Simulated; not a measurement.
Phonon calculation of In2Au (part 2 of 2)

Continued. System: In2Au (Fm-3m, 3 atoms in the cell). Method: DFT PBE, scalar-relativistic, plane waves, PAW, no spin polarisation; cutoff 420 eV, 10×10×10 k-mesh, Methfessel–Paxton smearing of 0.2 eV. The structure derives from an entry of the Crystallography Open Database. It belongs to a series of runs on one base structure; here: electron-phonon coupling, resistivity and closed forms of Tc.

Geometry of the input (Å; fractional positions):
```
0.0000  3.3453  3.3453
3.3453  0.0000  3.3453
3.3453  3.3453  0.0000
In 0.2500  0.2500  0.2500
In 0.7500  0.7500  0.7500
Au 0.0000  0.0000  0.0000
```

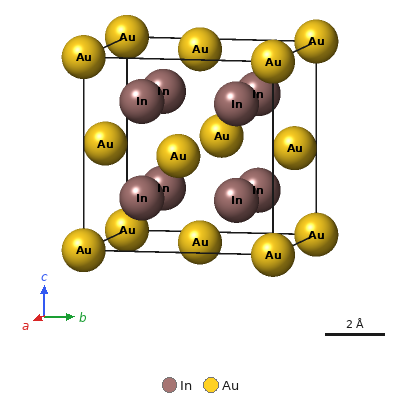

**Figure 1.** The structure (spheres-only view of the cell 4 times as large as that of the calculation, set on its symmetry axes, seen slightly off an axis).

The program's output, continued
```
  k-point 1: bands = ["-94.5824", "-94.5824", "-94.5824", "-94.5824", "-94.5824", "-94.5824", "-94.5824", "-94.5824", "-45.9989", "-45.9989", "-45.9989", "-45.9988", "-45.9988", "-45.9988", "-45.9988", "-45.9987", "-45.9987", "-45.9987", "-45.9987", "-45.9987", "-45.9987", "-45.9987", "-45.9987", "-45.9987", "-45.9987", "-45.9987", "-45.9987", "-45.9987", "-45.9987", "-45.9987", "-45.9987", "-45.9987", "-3.1859", "-3.1859", "-3.1520", "-3.1520", "-3.1520", "-3.1292", "-3.1292", "-3.1292",
      "-3.0752", "-3.0702", "-3.0702", "-3.0384", "-3.0384", "-3.0384", "-3.0319", "-3.0319", "-3.0287", "-3.0257", "-3.0257", "-3.0257", "-3.0254", "-3.0254", "-3.0254", "-2.9970", "-2.9970", "-2.9808", "-2.9808", "-2.9808", "-2.9805", "-2.9805", "-2.9805", "-2.9676", "-2.9676", "-2.9676", "-2.9625", "-2.9625", "-2.9625", "-2.9614", "-2.9614", "-2.9614", "-2.9548", "-2.9548", "-2.9548", "-2.9532", "-2.9532", "-2.9532", "-2.9511", "-2.9511",
      "-2.9511", "-2.9480", "-2.9480", "-2.9480", "-2.9375", "-2.9375", "-2.9375", "-2.9294", "-2.9294", "-2.9260", "-2.9204", "-2.9204", "-2.9204", "-2.9151", "-2.9151", "-2.9151", "-2.8826", "-2.8826", "-2.8826", "-2.8776", "-2.8776", "-2.8635", "-2.8635", "-2.8611", "-2.8424", "-2.8424", "-2.8424", "-2.7220", "-2.7220", "-2.7220", "-2.7154", "-2.7154", "2.2998", "3.7546", "4.1638", "4.1638", "4.1638", "5.1312", "5.1312", "5.1312",
      "5.5114", "5.5114", "5.5114", "5.5252", "5.5252", "5.5252", "5.6232", "6.2465", "6.2477", "6.2477", "6.2477", "6.3537", "6.3537", "6.5435", "6.5435", "6.5688", "6.5688", "6.5688", "6.5819", "6.5819", "6.5819", "6.8775", "6.8775", "6.8775", "6.9788", "6.9788", "6.9788", "7.0497", "7.0497", "7.0503", "7.0503", "7.0503", "7.0561", "7.0561", "7.0605", "7.0605", "7.0605", "7.0825", "7.0825", "7.0825",
      "7.2084", "7.2084", "7.2084", "7.6129", "7.6129", "7.6129", "7.6636", "9.3979", "9.3979", "9.3979", "10.1156", "10.1156", "10.1156", "11.2063", "11.2063", "11.2063", "11.2768", "11.5703", "11.5703", "11.5703", "12.0473", "12.0473", "12.0473", "12.5689", "12.5689", "12.8002", "13.2084", "13.4347", "13.4347", "13.4347", "14.0068", "14.0068", "14.2405", "14.2405", "14.2405", "14.3526", "14.3526", "14.3526", "14.3615", "15.0156",
      "15.0634", "15.0634", "15.4668", "15.4668", "15.5010", "15.5010", "15.5010", "15.9113", "15.9113", "15.9113", "16.5209", "17.0711", "17.0711", "17.4731", "18.6228", "18.6228"]
  k-point 2: bands = ["-94.5824", "-94.5824", "-94.5824", "-94.5824", "-94.5824", "-94.5824", "-94.5824", "-94.5824", "-45.9988", "-45.9988", "-45.9988", "-45.9988", "-45.9988", "-45.9988", "-45.9988", "-45.9988", "-45.9987", "-45.9987", "-45.9987", "-45.9987", "-45.9987", "-45.9987", "-45.9987", "-45.9987", "-45.9987", "-45.9987", "-45.9987", "-45.9987", "-45.9987", "-45.9987", "-45.9987", "-45.9987", "-3.1516", "-3.1516", "-3.1255", "-3.1255", "-3.1255", "-3.1021", "-3.1021", "-3.1021",
      "-3.0985", "-3.0985", "-3.0825", "-3.0825", "-3.0825", "-3.0701", "-3.0643", "-3.0643", "-3.0643", "-3.0548", "-3.0538", "-3.0538", "-3.0285", "-3.0285", "-3.0238", "-3.0238", "-3.0238", "-3.0031", "-3.0031", "-3.0031", "-2.9741", "-2.9741", "-2.9741", "-2.9655", "-2.9655", "-2.9655", "-2.9636", "-2.9636", "-2.9636", "-2.9621", "-2.9621", "-2.9621", "-2.9587", "-2.9587", "-2.9587", "-2.9555", "-2.9555", "-2.9555", "-2.9531", "-2.9531",
      "-2.9531", "-2.9506", "-2.9506", "-2.9506", "-2.9261", "-2.9261", "-2.9261", "-2.9188", "-2.9188", "-2.9188", "-2.9000", "-2.9000", "-2.8935", "-2.8877", "-2.8877", "-2.8877", "-2.8775", "-2.8775", "-2.8713", "-2.8604", "-2.8604", "-2.8604", "-2.8150", "-2.8150", "-2.8150", "-2.8086", "-2.8086", "-2.7590", "-2.7590", "-2.7590", "-2.7523", "-2.7523", "2.6280", "3.1453", "4.3517", "4.3517", "4.3517", "4.6750", "4.6750", "4.6750",
      "5.5348", "5.5348", "5.5348", "5.5435", "5.5435", "5.5435", "5.8248", "6.0519", "6.4248", "6.4248", "6.4936", "6.4936", "6.4936", "6.5003", "6.5003", "6.5683", "6.5683", "6.5683", "6.6609", "6.6609", "6.6609", "6.7748", "6.7748", "6.7748", "7.0297", "7.0297", "7.0355", "7.0355", "7.0430", "7.0430", "7.0430", "7.0506", "7.0506", "7.0506", "7.0754", "7.0754", "7.0754", "7.0976", "7.0976", "7.0976",
      "7.4418", "7.4418", "7.4418", "7.7318", "7.7318", "7.7318", "8.8574", "9.1265", "9.1265", "9.1265", "9.9269", "9.9269", "9.9269", "10.2911", "10.6097", "10.6097", "10.6097", "11.3045", "11.3045", "11.3045", "12.2722", "12.2722", "12.2722", "12.5848", "12.6484", "12.8540", "12.8540", "12.8540", "12.9052", "12.9052", "13.4068", "13.4068", "14.7194", "15.0498", "15.2331", "15.2331", "15.2331", "15.2811", "15.2811", "15.5258",
      "15.5258", "15.7684", "15.7684", "15.7684", "16.5548", "16.5949", "16.5949", "16.5949", "16.8177", "16.8177", "16.8177", "17.3383", "17.4731", "17.4731", "17.4731", "17.5212"]
  k-point 9: bands = ["-94.5824", "-94.5824", "-94.5824", "-94.5824", "-94.5824", "-94.5824", "-94.5824", "-94.5824", "-45.9988", "-45.9988", "-45.9988", "-45.9988", "-45.9988", "-45.9988", "-45.9988", "-45.9988", "-45.9988", "-45.9988", "-45.9988", "-45.9988", "-45.9987", "-45.9987", "-45.9987", "-45.9987", "-45.9987", "-45.9987", "-45.9987", "-45.9987", "-45.9987", "-45.9987", "-45.9987", "-45.9987", "-3.1662", "-3.1549", "-3.1355", "-3.1355", "-3.1065", "-3.1037", "-3.0881", "-3.0865",
      "-3.0860", "-3.0860", "-3.0779", "-3.0779", "-3.0775", "-3.0770", "-3.0757", "-3.0654", "-3.0496", "-3.0496", "-3.0388", "-3.0383", "-3.0259", "-3.0255", "-3.0255", "-3.0252", "-3.0252", "-3.0180", "-3.0180", "-3.0084", "-3.0071", "-3.0071", "-3.0021", "-2.9998", "-2.9987", "-2.9958", "-2.9958", "-2.9908", "-2.9798", "-2.9798", "-2.9691", "-2.9656", "-2.9467", "-2.9423", "-2.9373", "-2.9373", "-2.9365", "-2.9347", "-2.9327", "-2.9327",
      "-2.9319", "-2.9300", "-2.9300", "-2.9254", "-2.9158", "-2.9110", "-2.9110", "-2.9017", "-2.8958", "-2.8958", "-2.8936", "-2.8936", "-2.8899", "-2.8886", "-2.8872", "-2.8872", "-2.8846", "-2.8764", "-2.8688", "-2.8688", "-2.8619", "-2.8557", "-2.8534", "-2.8297", "-2.8297", "-2.8283", "-2.8226", "-2.7945", "-2.7623", "-2.7623", "-2.7315", "-2.7283", "2.9236", "3.4429", "3.4429", "3.6473", "4.6091", "4.6091", "4.8601", "5.1486",
      "5.5139", "5.5226", "5.5381", "5.5381", "5.7090", "5.7516", "5.7516", "5.9296", "6.4713", "6.4837", "6.5025", "6.5237", "6.5238", "6.5238", "6.5800", "6.5820", "6.5820", "6.5924", "6.5924", "6.6564", "6.7531", "6.7531", "6.7847", "6.8403", "6.8527", "6.8662", "6.8914", "6.9035", "6.9035", "6.9495", "6.9495", "6.9639", "7.0443", "7.0443", "7.0621", "7.0678", "7.0709", "7.0709", "7.0982", "7.1003",
      "7.7261", "7.7572", "7.7572", "7.9660", "8.1957", "8.4105", "8.8402", "8.8402", "9.0237", "9.0237", "9.3838", "9.8098", "10.1618", "10.2917", "10.2917", "10.3621", "10.3952", "10.7441", "10.9311", "10.9311", "11.1266", "12.0958", "12.0958", "12.5009", "12.7164", "13.0740", "13.3731", "13.4923", "13.4923", "13.8889", "13.8889", "13.9809", "14.9058", "14.9200", "14.9200", "15.0121", "15.0121", "15.3173", "15.4613", "15.6834",
      "15.7909", "15.8976", "15.9324", "15.9324", "16.0541", "16.2043", "16.2043", "16.4747", "16.5556", "16.9189", "16.9189", "17.4192", "17.5571", "17.5571", "17.5928", "17.5928"]
--- Phonons: 2 displaced members + reference (amplitude 0.0025 Å, Σ member SCF iterations 15) ---
  symmetry images taken by strict's conditions (phonons.symmetry_images: auto; settled by the scattering of the electrons by the phonons, which is asked for)
  ASR residual: 1.736e-4 → 0.000e0 eV/Å²; symmetrization residual: 6.215e-5 eV/Å²
  largest component of a force at the reference: 8.8e-17 eV/Å
  ASR residual per site (eV/Å²): 1.74e-4 1.74e-4 5.24e-5
  Γ frequencies (cm⁻¹): 0.00 0.00 0.00 104.48 104.48 104.48 106.83 106.83 106.83
  density of states and harmonic sums: on the 16×16×16 q-mesh, interpolated from the force constants of a 2×2×2 supercell (no non-analytic term)
  largest difference from the sums on the solved wave vectors: F 1.14e-1 eV, S 1.46e-4 and C_V 3.23e-5 eV/K
  zero-point energy: 0.046790 eV/cell   skipped modes (ω ≤ 0): 3   left out of the sums: 8.14e-5 of the cell's modes: C_V's classical limit lies that fraction below 3 k_B per atom; for a crystal, a wire or a layer, F and S can be off by more, and a phonons.interpolated_qmesh denser along its periods is the remedy for the sampling
--- Electrical resistivity: potentials and phonons of a 2×2×2 supercell ---
  scattering by harmonic phonons alone, with no dipole-dipole term; scattering by other electrons, impurities, surfaces and spin disorder is left out, and so is spin–orbit coupling
  the resistivity is that of a variational response, whose dependence on the energy is improved iteratively
  at the Fermi level of each mesh (of a tensor a third of its trace):
           mesh   spin    states/(eV spin)  plasma energy (eV)         λ      λ_tr    ħω_log (meV)
       20×20×20                     0.5137              7.0320    0.3960    0.3558           8.103
       10×10×10                     0.5105              6.5397    0.3951    0.3583           8.099
          5×5×5                     0.4778              4.9997    0.3990    0.3766           8.370
  resistivity on the deck's mesh, µΩ·cm:
     T (K)       trace/3  mesh converged            xx            yy            zz    lowest order   relaxation time
     50.00     9.3241e-1              no     9.3241e-1     9.3241e-1     9.3241e-1       9.8668e-1          1.0271e0
    100.00      2.5672e0              no      2.5672e0      2.5672e0      2.5672e0        2.5948e0          2.8374e0
    200.00      5.6134e0              no      5.6134e0      5.6134e0      5.6134e0        5.6338e0          6.2085e0
    300.00      8.5683e0              no      8.5683e0      8.5683e0      8.5683e0        8.5958e0          9.4766e0
    500.00      1.4480e1              no      1.4480e1      1.4480e1      1.4480e1        1.4533e1          1.6005e1
  mean free path at 50 K (of a tensor a third of its trace): 140 nm by what each carries, 128 by the Fermi surface alone
  Hall coefficient in a weak field at 50 K (a third of the trace): 1.282e-10 m³/C (as a tensor it moves by 4.1 % between the two finest meshes); by each state's relaxation time: 1.016e-10 m³/C; by a constant relaxation time: 5.615e-11 m³/C
  mean free path at 100 K (of a tensor a third of its trace): 49.2 nm by what each carries, 46.5 by the Fermi surface alone
  Hall coefficient in a weak field at 100 K (a third of the trace): 9.440e-11 m³/C (as a tensor it moves by 6.6 % between the two finest meshes); by each state's relaxation time: 7.049e-11 m³/C; by a constant relaxation time: 5.582e-11 m³/C
  mean free path at 200 K (of a tensor a third of its trace): 22.3 nm by what each carries, 21.2 by the Fermi surface alone
  Hall coefficient in a weak field at 200 K (a third of the trace): 8.477e-11 m³/C (as a tensor it moves by 6.3 % between the two finest meshes); by each state's relaxation time: 6.165e-11 m³/C; by a constant relaxation time: 5.459e-11 m³/C
  mean free path at 300 K (of a tensor a third of its trace): 14.6 nm by what each carries, 13.9 by the Fermi surface alone
  Hall coefficient in a weak field at 300 K (a third of the trace): 8.286e-11 m³/C (as a tensor it moves by 5.5 % between the two finest meshes); by each state's relaxation time: 5.990e-11 m³/C; by a constant relaxation time: 5.392e-11 m³/C
  mean free path at 500 K (of a tensor a third of its trace): 8.67 nm by what each carries, 8.24 by the Fermi surface alone
  Hall coefficient in a weak field at 500 K (a third of the trace): 8.336e-11 m³/C (as a tensor it moves by 4.8 % between the two finest meshes); by each state's relaxation time: 6.062e-11 m³/C; by a constant relaxation time: 5.397e-11 m³/C
  the resistivity times a path that all electrons share, by the Fermi surface of the deck's mesh alone (a third of the trace): 1.193e-15 Ω·m²
  not converged in the mesh (the resistivity at 50 K by 15.58 %; the resistivity at 100 K by 16.17 %; the resistivity at 200 K by 16.33 %; the resistivity at 300 K by 16.39 %; the resistivity at 500 K by 16.39 %): between neighbouring meshes, the two finest first, λ moves by 0.21 % and 0.98 %, λ_tr by 0.71 % and 5.11 % and the resistivity by up to 16.39 % and 79.95 %; an estimate, no bound, puts it up to 8.3e-7 % above the Boltzmann equation's exact value after up to 3 iterations (at most 30 are made, fewer where the estimate is under 1.0e-6 % of each spin channel's own resistivity)
  vibrations of 8 cells: unjudged by the run; compare a larger repeat
  the changes of the potential over all sites missed a rigid shift's by 0.00 % (the site terms' by 0.06 %)
  at the force constants' own smearing the fine mesh and the k-points of their solves give squared frequencies that differ by 14.5 % of the larger at the most, at (0, -0.5, -0.5)
--- Superconductivity: potentials and phonons of a 2×2×2 supercell ---
  pairing by harmonic phonons, in the closed forms alone; spin fluctuations are left out, and so is spin–orbit coupling
           mesh         λ    ħω_log (meV)  μ* declared at (meV)
       20×20×20    0.3960           8.103               10.183
       10×10×10    0.3951           8.099               10.153
          5×5×5    0.3990           8.370               10.261
  λ by the species' shares of the modes' patterns: In 0.2510, Au 0.1449
  transition temperature on the deck's mesh (K), isotropic and anisotropic, restricted to the Fermi surface (FSR) and over the full bandwidth (FBW), and the last with the density of states resolved in a narrower window:
        μ*   McMillan   Allen–Dynes      iso. FSR      iso. FBW    aniso. FSR    aniso. FBW  narrow window
      0.08      0.584         0.594             -             -             -             -              -
      0.10      0.373         0.379             -             -             -             -              -
      0.12      0.217         0.220             -             -             -             -              -
      0.13      0.159         0.161             -             -             -             -              -
      0.14      0.112         0.113             -             -             -             -              -
      0.16      0.049         0.049             -             -             -             -              -
      0.20      0.004         0.004             -             -             -             -              -
  not judged without the Eliashberg equations: between neighbouring meshes, the two finest first, λ moves by 0.21 % and 0.98 %
  vibrations of 8 cells: unjudged by the run; compare a larger repeat
  the changes of the potential over all sites missed a rigid shift's by 0.00 % (the site terms' by 0.06 %)
  at the force constants' own smearing the fine mesh and the k-points of their solves give squared frequencies that differ by 14.5 % of the larger at the most, at (0, -0.5, -0.5)
```

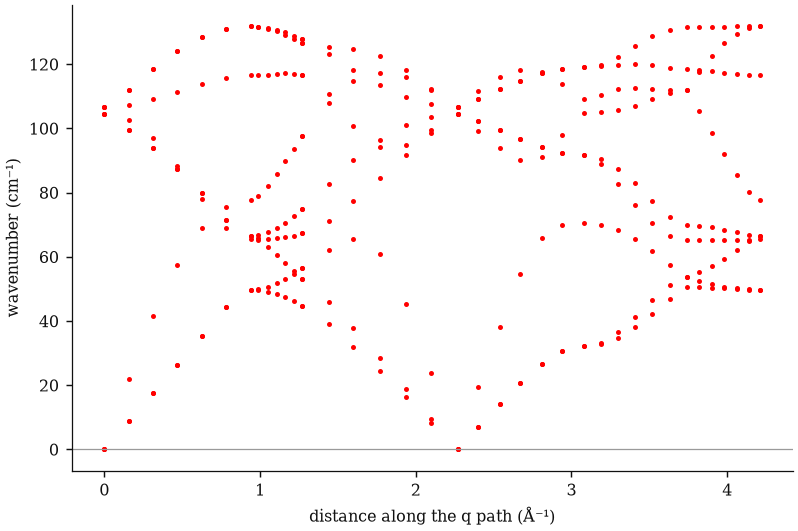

**Figure 2.** Phonon frequencies along the path of the input (imaginary ones negative). The highest is 132 cm⁻¹; no branch is clearly imaginary on this path.

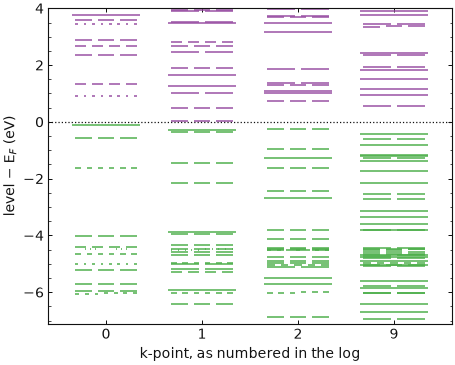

**Figure 3.** Kohn–Sham levels near the Fermi level (dotted) at the few k-points that the log prints; levels within 0.02 eV of each other stand side by side. The system is metallic on the full mesh.

Run time: the PBE phonon run behind this took 3.4 min on 8 threads of Arm Neoverse V1, with a peak memory of 6.1 GiB. The command was `dft run input.yaml --threads 8 --pin off --max-ram 15360MiB --backend cpu --events-out ev --progress --plain --runs-dir out`. The host was shared with other jobs. The program was a development build.
